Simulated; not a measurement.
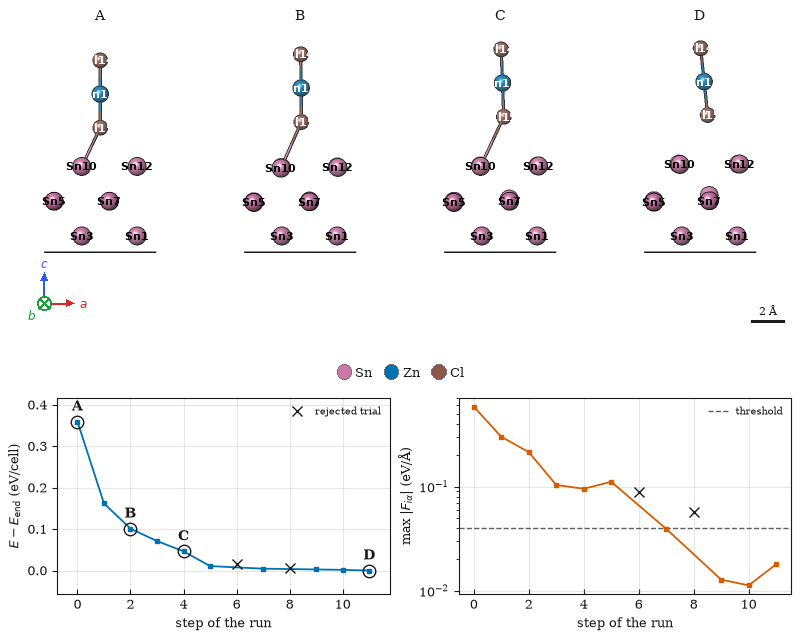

Frames of a constrained relaxation of a slab of composition ZnSn12Cl2 (cut from the I4/mmm phase), marked on the history of the run. Style: ball-and-stick. Shown: the cell of the calculation, outlined in the plane, without the vacuum (origin shifted), along the b axis.

Case: 1 ZnCl2 a cell, upright, over a hollow Sn-Sn-Sn site. The slab is the (1 1 0) face of Sn with ZnCl2 on it. 4 atoms are held fixed.

Method: DFT PBE+D3(BJ), scalar-relativistic, plane waves, PAW.

The input:
```yaml
crystal:
  lattice:
    - [6.836300296, 0.0, 0.0]
    - [0.630772772, 6.8071379777, 0.0]
    - [0.0, 0.0, 26.7455862628]
  atoms:
    - { symbol: Sn, position: [0.25, 0.75, 0.2991147743] }
    - { symbol: Sn, position: [0.25, 0.25, 0.2991147743] }
    - { symbol: Sn, position: [0.75, 0.75, 0.2991147743] }
    - { symbol: Sn, position: [0.75, 0.25, 0.2991147743] }
    - { symbol: Sn, position: [0.5, 0.5, 0.3789840629] }
    - { symbol: Sn, position: [0.5, 0.0, 0.3789840629] }
    - { symbol: Sn, position: [0.0, 0.5, 0.3789840629] }
    - { symbol: Sn, position: [0.0, 0.0, 0.3789840629] }
    - { symbol: Sn, position: [0.75, 0.25, 0.4588060815] }
    - { symbol: Sn, position: [0.75, 0.75, 0.4588060815] }
    - { symbol: Sn, position: [0.25, 0.25, 0.4588060815] }
    - { symbol: Sn, position: [0.25, 0.75, 0.4588060815] }
    - { symbol: Zn, position: [0.9166666667, 0.9166666667, 0.6251886747] }
    - { symbol: Cl, position: [0.9166666667, 0.9166666667, 0.7025846226] }
    - { symbol: Cl, position: [0.9166666667, 0.9166666667, 0.5477927269] }
basis:
  ecutwfc: 420
kpoints:
  mp_grid: { grid: [3, 3, 1] }
hamiltonian:
  xc: pbe
  dispersion: d3bj
scf:
  occupations: { method: gaussian, width: 0.1 }
output:
  forces: true
  eigenvalues: true
  write_density: true
  write_potential: true
  elf: true
  volumetric_format: npy
relax:
  adjacent_minimum: "off"
  f_tol: 0.04
  max_steps: 100
  constraints: [{ sites: [0, 1, 2, 3] }]
efield:
  axis: 3
  dipole_correction: true
  ramp_width: 0.04
```

Launched with:
```bash
dft run input.yaml --threads 4 --pin off --max-ram 10240MiB --backend cpu --events-out ev --progress --plain --runs-dir out
```

Q: What happens along the run?

A: Cl15 moves most: 1.03 Å at 41° to the normal (+c side). Largest moves by element: Cl 1.03 Å, Zn 0.85 Å, Sn 0.35 Å. The cell stays as it was. Among the contacts that change: Sn10–Cl15 2.916 → 3.946 Å, Zn13–Cl15 2.070 → 2.081 Å. Near contacts open, among them: Sn10–Cl15 (2.92 → 3.95 Å). Over 9 accepted moves (11 points after the start) the energy falls by 0.359 eV per cell of the calculation. The largest force component left free by the constraints goes from 0.58 to 0.018 eV/Å. The line search rejected the trial steps at points 6, 8 of the run, counted from 0. Cost: 5.1 min on 4 threads of Arm Neoverse V1 (shared host), peak memory 2.7 GiB. From step 0 to 2: Zn and Cl atoms move most (0.38 Å), energy −0.258 eV per cell of the calculation. From step 2 to 4: Cl15 moves most (0.40 Å), energy −54.7 meV per cell of the calculation. From step 4 to 11: Cl15 moves most (0.36 Å), energy −46.3 meV per cell of the calculation.

```json
{"step": "0", "E − E(0), meV/atom": "0.00", "largest force component, eV/Å": "0.5831", "note": ""}
{"step": "1", "E − E(0), meV/atom": "-13.17", "largest force component, eV/Å": "0.3001", "note": ""}
{"step": "2", "E − E(0), meV/atom": "-17.22", "largest force component, eV/Å": "0.2139", "note": ""}
{"step": "3", "E − E(0), meV/atom": "-19.22", "largest force component, eV/Å": "0.1035", "note": ""}
{"step": "4", "E − E(0), meV/atom": "-20.87", "largest force component, eV/Å": "0.0952", "note": ""}
{"step": "5", "E − E(0), meV/atom": "-23.24", "largest force component, eV/Å": "0.1110", "note": ""}
{"step": "6", "E − E(0), meV/atom": "-22.90", "largest force component, eV/Å": "0.0882", "note": "rejected"}
{"step": "7", "E − E(0), meV/atom": "-23.66", "largest force component, eV/Å": "0.0393", "note": ""}
{"step": "8", "E − E(0), meV/atom": "-23.58", "largest force component, eV/Å": "0.0575", "note": "rejected"}
{"step": "9", "E − E(0), meV/atom": "-23.78", "largest force component, eV/Å": "0.0128", "note": ""}
{"step": "10", "E − E(0), meV/atom": "-23.85", "largest force component, eV/Å": "0.0113", "note": ""}
{"step": "11", "E − E(0), meV/atom": "-23.96", "largest force component, eV/Å": "0.0179", "note": ""}
```

Limits of the set-up: the periodic images lie only 6.8 Å apart, so the values are limited by the cell's size.
